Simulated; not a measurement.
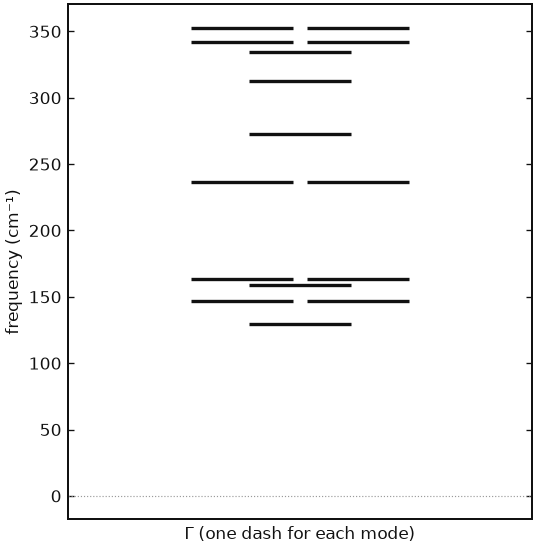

Caption: Zone-centre optical phonon frequencies (the three acoustic modes are left out) for AlNi₂, space group P-3m1 (No. 164).

No frequency is imaginary, so the structure is stable to these displacements (zone-boundary modes weren't tested here). The highest mode lies at 352.8 cm⁻¹. The optical modes lie at 129.5, 146.5 (×2), 159.2, 163.3 (×2), 236.7 (×2), 272.8, 312.8, 334.6, 342.1 (×2), 352.8 (×2) cm⁻¹.

Method: harmonic phonon frequencies at the zone centre with atoms at rest in the given cell, without the long-range term of polar modes, the three translations left out, imaginary frequencies are negative; plane waves with PAW datasets, Γ-centred k mesh. Level: PBEsol, no spin polarisation.

wave cutoff 420 eV; k mesh 12×12×8; occupations Fermi–Dirac; smearing width 0.15 eV; pressure 0 GPa; phonon method linear response.

Starting cell:
```
Al Ni
1.0
     3.97984    0.00000    0.00000
    -1.98992    3.44664    0.00000
     0.00000    0.00000    4.90395
Al Ni
2 4
Direct
  0.33333 0.66667 0.19129
  0.66667 0.33333 0.80871
  0.33333 0.66667 0.68565
  0.66667 0.33333 0.31435
  0.00000 0.00000 0.50000
  0.00000 0.00000 0.00000
```

Note: metal sensitive to the k mesh; no spin polarisation, a magnetic state may lie lower.

The PBEsol phonon run behind this took 5.4 min on 2 threads of Intel Xeon 6975P-C (Granite Rapids), with a peak memory of 3.2 GiB. Launch command: `dft run input.yaml --threads 2 --pin off --max-ram 6144MiB --backend cpu --events-out ev --progress --plain --runs-dir out`. The host was shared with other jobs. The program was a development build.
